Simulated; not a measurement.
KCrO₂ (space group R-3m, No. 166): the geometry relaxed at fixed volume with DFT r2SCAN, scalar-relativistic, plane waves, PAW.

```xyz
12
Lattice="3.0277 0.0000 0.0000 -1.5138 2.6220 0.0000 0.0000 0.0000 17.6106" Properties=species:S:1:pos:R:3 pbc="T T T"
K     0.0000    0.0000    0.0000
Cr    1.5138    0.8740   14.6755
O     0.0000    1.7480   15.6848
O     0.0000    0.0000   13.6663
K     1.5138    0.8740    5.8702
Cr    0.0000    1.7480    2.9351
O     0.0000    0.0000    3.9443
O     1.5138    0.8740    1.9259
K     0.0000    1.7480   11.7404
Cr    0.0000    0.0000    8.8053
O     1.5138    0.8740    9.8146
O     0.0000    1.7480    7.7961
```

Describe how the polyhedra about Cr are linked (bonds: Cr–O below 2.3 Å).

Cr: CrO6 octahedron, sharing edges with six neighbours.

They form layers of edge-sharing octahedra parallel to (001). Their corner atoms also have K as close neighbours (those links are not drawn).

Centre to centre across a shared edge: 3.03 Å.

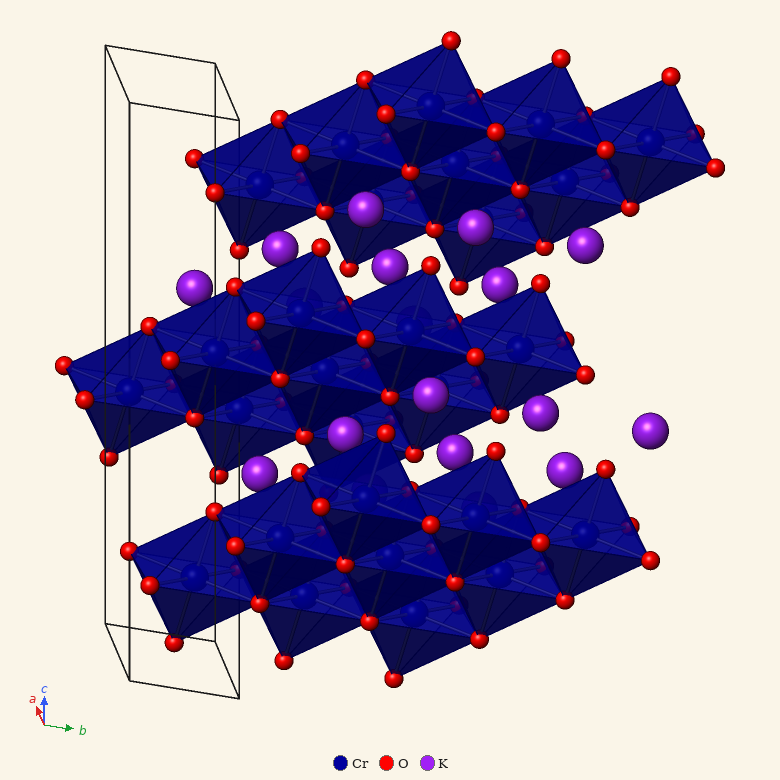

Polyhedra are drawn about Cr (bonds: Cr–O below 2.3 Å); other atoms are plain spheres.

The r2SCAN fixed-volume relaxation behind this (4 atoms in its input) took 4.2 min of wall time on one thread of Arm Neoverse V1. Launch command: `dft run input.yaml --threads 1 --pin off --max-ram 2560MiB --backend cpu --events-out ev --progress --plain --runs-dir out`. The host was shared with other jobs. The program was a development build.
